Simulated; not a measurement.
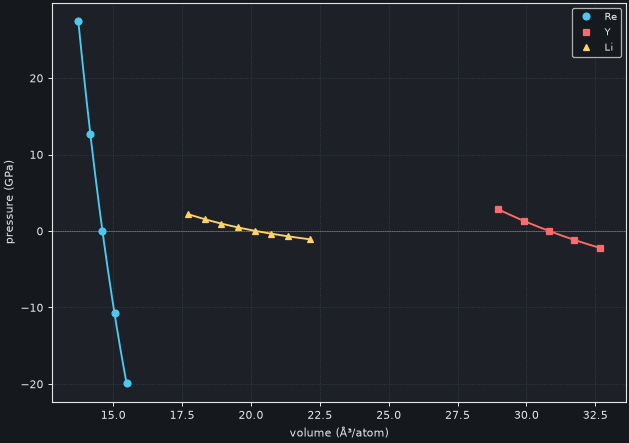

Pressure against volume, with one curve for each element, for Li, Re and Y (all in space group Fm-3m (No. 225)).

Settings that differ: Re: k mesh 18×18×18; Y: k mesh 14×14×14; Li: k mesh 16×16×16.

The fitted equilibrium volumes, smallest first, are Re 14.61, Li 20.17, Y 30.81 Å³/atom. The fitted bulk moduli, smallest first, are Li 14, Y 42, Re 388 GPa. For Re, the pressure falls from 27.46 GPa at volume 13.732 Å³/atom to −19.93 GPa at 15.486 Å³/atom, and changes sign near 14.61 Å³/atom. For Y, the pressure falls from 2.85 GPa at volume 28.971 Å³/atom to −2.21 GPa at 32.669 Å³/atom, and changes sign near 30.83 Å³/atom. For Li, the pressure falls from 2.20 GPa at volume 17.714 Å³/atom to −1.09 GPa at 22.143 Å³/atom, and changes sign near 20.18 Å³/atom.

Computed with an electronic-structure code: third-order Birch-Murnaghan fit to density functional energies at scaled volumes of the given relaxed cell, shape and atoms relaxed at each volume (as far as symmetry leaves them free); energies count from the fitted minimum; plane waves with PAW datasets, Γ-centred k mesh. Level: PBEsol, no spin polarisation.

wave cutoff 420 eV; occupations Gaussian; smearing width 0.1 eV.

Wall time of the runs, where recorded: PBEsol single point (15 runs), 1.5 to 5.3 s each on one thread; PBEsol cell relaxation (3 runs), 2.4 to 21 s each on 1 to 2 threads. They ran on various AMD EPYC, Arm Neoverse and Intel Xeon processors. The times give a sense of scale, and aren't a controlled comparison. The hosts were shared with other jobs. The program was a development build.
